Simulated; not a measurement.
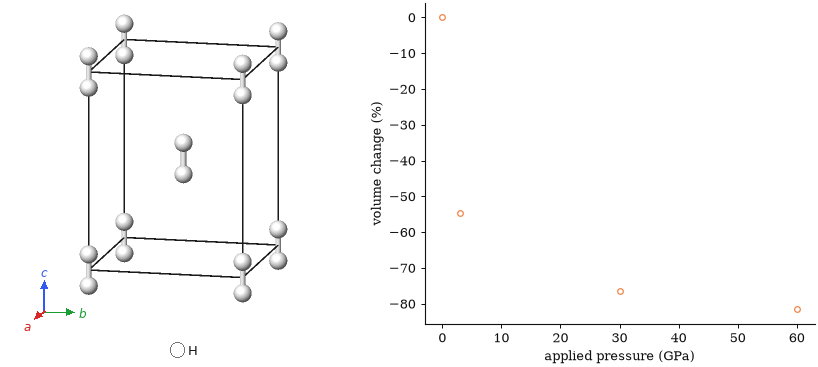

The plot gives the computed volume change against applied pressure for H, space group I4/mmm (No. 139). The conventional cell is drawn beside the plot.

Cell as given: a = 3.484 Å, b = 3.484 Å, c = 3.484 Å, α = 116.82°, β = 116.82°, γ = 95.60°; 2 atoms.

Calculation: volume, enthalpy and cell of a crystal along a series of hydrostatic pressures at zero temperature, keeping its symmetry; changes are against the given cell; the k mesh follows the cell and the gap; plane waves with PAW datasets, Γ-centred k mesh. Level: r2SCAN, no spin polarisation.

```json
{"setting": "wave cutoff", "value": "500 eV"}
{"setting": "occupations", "value": "Gaussian"}
{"setting": "k mesh at zero pressure", "value": "10×10×10"}
{"setting": "smearing width at zero pressure", "value": "0.02 eV"}
```

The points at applied pressure 8 GPa and 15 GPa are left out of the plot. What values does the calculation give there?

```json
{"applied pressure (GPa)": "8", "volume change (%)": "-64.77"}
{"applied pressure (GPa)": "15", "volume change (%)": "-70.72"}
```

Time and hardware: 6 timed runs behind this (inputs of 2 atoms) took 5.6 to 22 s of wall time each (median 9.4 s), on one thread of Arm Neoverse V1 (where recorded). Among them: r2SCAN cell relaxation, 5.6 s. Some hosts were shared, so the times are rough. The program was a development build.
